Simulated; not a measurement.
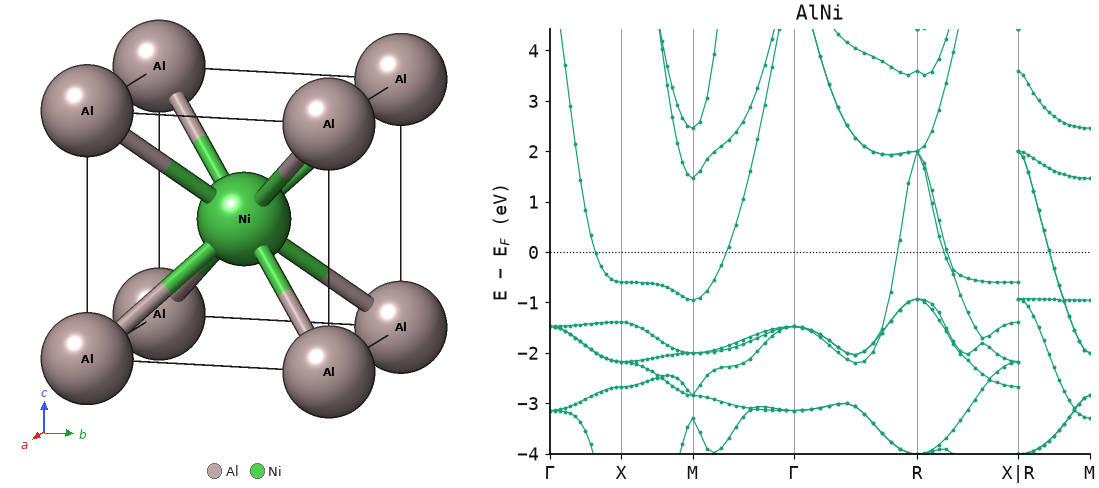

Band structure of AlNi, space group Pm-3m (No. 221), 2 atoms in the cell, beside the structure. Computed with an electronic-structure code: DFT PBE, scalar-relativistic, plane waves, PAW, no spin polarisation, 14×14×14 k mesh, 420 eV cutoff, Gaussian smearing of 0.1 eV. Energies are counted from the Fermi level.

A metal: 2 bands cross the Fermi level along this path. Bands cross the Fermi level on Γ–X, M–Γ, Γ–R, R–X and R–M, and not on X–M.

The run has no spin polarisation, so a magnetic state may lie lower.

Timing: a run of the PBE single point behind this (2 atoms in its input) took 23 s of wall time on one thread of Intel Xeon Platinum 8375C (Ice Lake). The host was shared with other jobs. The program was a development build.
